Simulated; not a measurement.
**Energy of TiAl along a strain of the cell**

System: TiAl (2 atoms in the cell).
Method: DFT r2SCAN, scalar-relativistic, plane waves, PAW, no spin polarisation.

The 7 runs differ only in the geometry, by a strain of the cell at fixed fractional positions. Against run 4, the strain is εxx = −0.01 η, εxy = η and εyy = −0.01 η. The structure derives from a Materials Project entry.

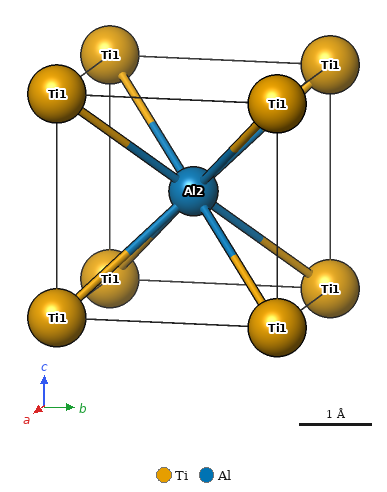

Figure 1. The structure of run 4 (ball-and-stick view of the cell of the calculation, seen slightly off an axis; atoms are numbered from 1 in the order of the input).

### Input of run 4
```yaml
crystal:
  lattice:
    - [3.179064, 0.02384298, 0.0]
    - [0.02384298, 3.179064, 0.0]
    - [0.0, 0.0, 3.179064]
  atoms:
    - { symbol: Ti, position: [0.0, 0.0, 0.0] }
    - { symbol: Al, position: [0.5, 0.5, 0.5] }
basis:
  ecutwfc: 500
kpoints:
  mp_grid: { grid: [16, 16, 16] }
hamiltonian:
  xc: r2scan
scf:
  occupations: { method: gaussian, width: 0.15 }
output:
  forces: true
  stress: true
  eigenvalues: true
```

Command:
```bash
dft run input.yaml --threads 1 --pin off --max-ram 2560MiB --backend cpu --events-out ev --progress --plain --runs-dir out
```

Run 2 differs from it as follows:
```diff
-    - [3.179064, 0.02384298, 0.0]
-    - [0.02384298, 3.179064, 0.0]
+    - [3.179064, -0.04768596, 0.0]
+    - [-0.04768596, 3.179064, 0.0]
```

### Results, with one run withheld

```tsv
run	strain parameter η (%)	free energy per atom, from the lowest run given (meV)	pressure (GPa)
1	−3.7502	13.93	−0.31
2	−2.2501	?	?
3	−0.3750	0.00	−0.79
4	0.0000	0.65	−0.77
5	0.3750	1.74	−0.73
6	1.5001	7.67	−0.52
7	1.8751	10.56	−0.43
```

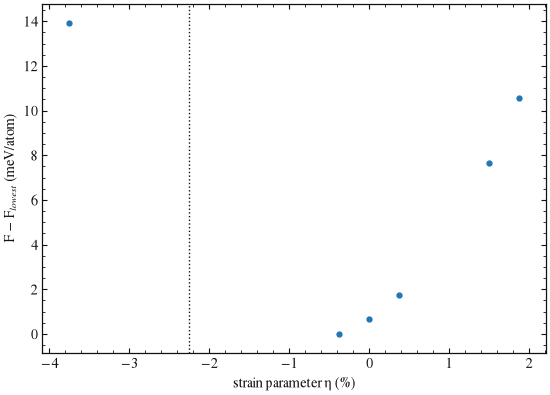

Figure 2. Free energy per atom of the runs given; the dotted line marks run 2.

Estimate the energy of run 2 from the others.

A cubic polynomial in the coordinate, fitted to the 6 runs given, misses them by at most 0.01 meV per atom. With x = η + 0.0625, it reads F = 0.50967 + 2.1109 x + 1.5771 x² + 0.0048339 x³ (meV per atom). At run 2 it gives 3.39 meV per atom, and the run itself gives 3.27. The fit has its minimum at η = −0.7338 %.

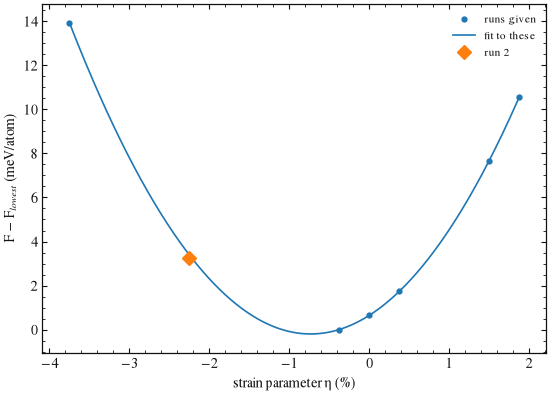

Figure 3. The fit and the withheld run.

### Output, shortened to warnings, some set-up lines, iterations and results (run 2)
```
Basis set: ecut = 500 eV, 803 PW (Γ), exchange–correlation on 96×96×96 points (64 copies of the dense FFT grid, shifted against one another)
Symmetry: 8 space group operations
k-points: 657 of 4096
Initial density: superposition of atomic densities (neutral atoms: chi_scale 0, normalization atom), corrected by the library's trained network
[...]
SCF iter   1: F=—  HF=-3045.374941 eV  |F-HF|=—  |Δ(HF+E_count)|=         —  Δρ=9.21e-3  dr2=1.60e-2  dr2_τ=1.75e-2  ethr=1.77e-3  ⟨swp⟩=5.0  Hψ=41657  notcnv=0
SCF iter   2: F=—  HF=-3045.409783 eV  |F-HF|=—  |Δ(HF+E_count)|=   3.48e-2  Δρ=5.09e-3  dr2=5.45e-3  dr2_τ=3.09e-4  ethr=1.07e-4  ⟨swp⟩=2.0  Hψ=20281  notcnv=0  defer=76
SCF iter   3: F=—  HF=-3045.410009 eV  |F-HF|=—  |Δ(HF+E_count)|=   2.27e-4  Δρ=2.49e-3  dr2=1.72e-3  dr2_τ=6.43e-5  ethr=3.63e-5  ⟨swp⟩=2.0  Hψ=9950  notcnv=0  defer=76
SCF iter   4: F=—  HF=-3045.409925 eV  |F-HF|=—  |Δ(HF+E_count)|=   8.41e-5  Δρ=5.60e-4  dr2=8.01e-5  dr2_τ=1.11e-5  ethr=1.15e-5  ⟨swp⟩=3.0  Hψ=12970  notcnv=0  defer=76
SCF iter   5: F=—  HF=-3045.409923 eV  |F-HF|=—  |Δ(HF+E_count)|=   2.15e-6  Δρ=1.64e-4  dr2=3.83e-6  dr2_τ=1.90e-7  ethr=5.34e-7  ⟨swp⟩=2.6  Hψ=11249  notcnv=0  defer=76
SCF iter   6: F=-3045.409925 eV  HF=-3045.409925 eV  |F-HF|=1.71e-9  |Δ(HF+E_count)|=   2.18e-6  Δρ=9.81e-6  dr2=1.72e-8  dr2_τ=1.19e-9  ethr=6.67e-10  ⟨swp⟩=3.2  Hψ=31055  …
SCF 1 converged in 6 iterations: F = -3045.409925 eV  dr2 = 1.72e-8
SCF converged after 6 iterations
Free energy (F): -3045.409925 eV
Harris-Foulkes:  -3045.409925 eV  (|F-HF|=1.71e-9)
Internal energy: -3045.387470 eV  (E = F + TS)
E sigma→0 (E₀):  -3045.398697 eV
Entropy (-TS):   -0.022456 eV (-11.228 meV/atom)
Fermi energy:    11.498632 eV
--- Per-component energies (eV) ---
  E_band       = -176.396431
  E_kinetic    = 296.866801
  E_local      = -1017.909804  (includes V_loc(G=0)·N_el)
  E_nonlocal   = 17.978472
  E_hartree    = 432.690343
  E_xc         = -130.209923
  E_vxc        = -164.622730  (∫ρ·V_xc dr)
  E_paw        = -1530.519831  (= ΣΔE_a)
  E_vpaw       = -184.403246  (= ΣTr[D̂ρ^β])
  E_aug_tail   = 0.000089  (compensation charges beyond the density's cutoff)
  E_vtau       = 10.311993  (kinetic-family band-sum trace: ∫τ·v_τ [+ j·A + Jᵃ·Aᵃ] dr)
  E_ewald      = -1113.970053
  E_core_change = -0.313565  (= ΣΔE_core)
  E_smearing   = -0.022456  (= −TS)
  E_closure    = 0.000000  (closes the sum)
  Σ components = -3045.409925   (vs F -3045.409925, Δ=0.00e0)
--- Forces (eV/Å), atoms counted from 1 ---
  atom   1  Ti    -0.00000000     0.00000000     0.00000000
  atom   2  Al     0.00000000     0.00000000    -0.00000000
  max |Σ_I F_I| component: 0.00e0 eV/Å
--- Stress (GPa, compression-positive) ---
       -0.729499       2.339075       0.000000
        2.339075      -0.729499      -0.000000
        0.000000      -0.000000      -0.570968
  P = ⅓ Tr σ = -0.6767 GPa (-6.767 kbar)
```

Cost: 7 timed runs behind this (r2SCAN single point; inputs of 2 atoms) needed 52 to 76 s of wall time each (median 59 s), on one thread of Intel Xeon at 2.5 GHz (Skylake/Cascade Lake). The hosts were shared, so the times are rough. The program was a development build.
